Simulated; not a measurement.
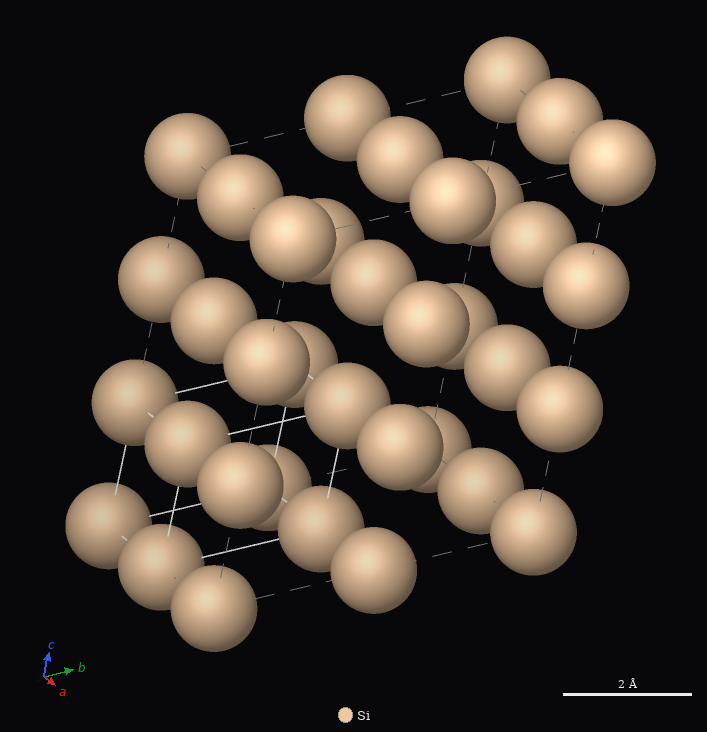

Structure drawing (spheres-only), viewed slightly off an axis. One simulation cell is drawn solid; the view covers 2×2×3 cells.

The calculation's input:
```yaml
crystal:
  lattice:
    - [0.0, 1.9108305409, 1.9108305409]
    - [1.9108305409, 0.0, 1.9108305409]
    - [1.9108305409, 1.9108305409, 0.0]
  atoms:
    - { symbol: Si, position: [0.0, 0.0, 0.0] }
basis:
  ecutwfc: 420
kpoints:
  mp_grid: { grid: [22, 22, 22] }
hamiltonian:
  xc: pbesol
scf:
  occupations: { method: gaussian, width: 0.15 }
output:
  forces: true
  stress: true
  eigenvalues: true
```

The calculation: DFT PBEsol, scalar-relativistic, plane waves, PAW, with a cutoff energy of 420 eV, a 22×22×22 k-point grid, Gaussian smearing of 0.15 eV, no spin polarisation.

**Metal or not?**

No gap: in this calculation bands cross the Fermi level.

**How far is the cell from zero pressure?**

The computed pressure is 0.6 GPa (compressed: it would expand).

Starting structure: a structure listed in the Materials Project. Earlier steps of the study may have refined or changed the cell and positions. It went into a calculation with the program.

The PBEsol single point behind this took 3.1 s (wall time) on one thread (processor not recorded). The program was a development build.
